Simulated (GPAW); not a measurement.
The cell below is TaO2 in space group P4_2/mnm. The cell is taken from a cell listed in the Materials Project, as set up for an electronic-structure calculation.

```
CELL_PARAMETERS angstrom
5.00715 0.00000 0.00000
0.00000 5.00715 0.00000
0.00000 0.00000 2.87610
ATOMIC_POSITIONS crystal
Ta 0.50000 0.50000 0.00000
Ta 0.00000 0.00000 0.50000
O 0.78528 0.78528 0.00000
O 0.21472 0.21472 0.00000
O 0.28528 0.71472 0.50000
O 0.71472 0.28528 0.50000
```

Hard-sphere model; covalent radii (Cordero): Ta 1.70 Å, O 0.66 Å.

**Find the largest hole by geometry, and further ones that a grid search gives (radius above 0.15 Å; smaller ones may be missed, and maxima closer than 0.25 Å are merged).**

```csv
hole,site,"x, y, z",radius (Å),nearest atoms,shape
V1,4d,"0.000, 0.500, 0.250",0.90,4 Ta (then 4 O),distorted tetrahedral
```

Nearest atoms are those whose sphere lies within 0.15 Å of the hole's sphere; in brackets, those within 0.5 Å. The largest sphere that fits anywhere has a diameter of 1.81 Å; the largest that can travel through the crystal, about 1.7 Å.

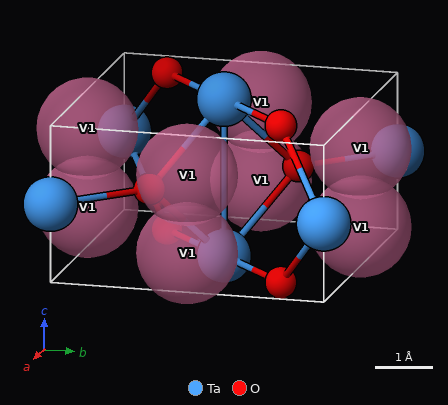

Translucent spheres (V1) fill the 1 hole listed first by a grid search for holes with a radius above 0.15 Å (the largest is sure; smaller ones may be missed, and maxima closer than 0.25 Å are merged) at their true size; atoms are drawn smaller than their model radii. View slightly off an axis.

The PBE single point behind this (6 atoms in its input) took 4.1 min (wall time) on one thread of Arm Neoverse V1. The host was shared with other jobs, which can slow a run.
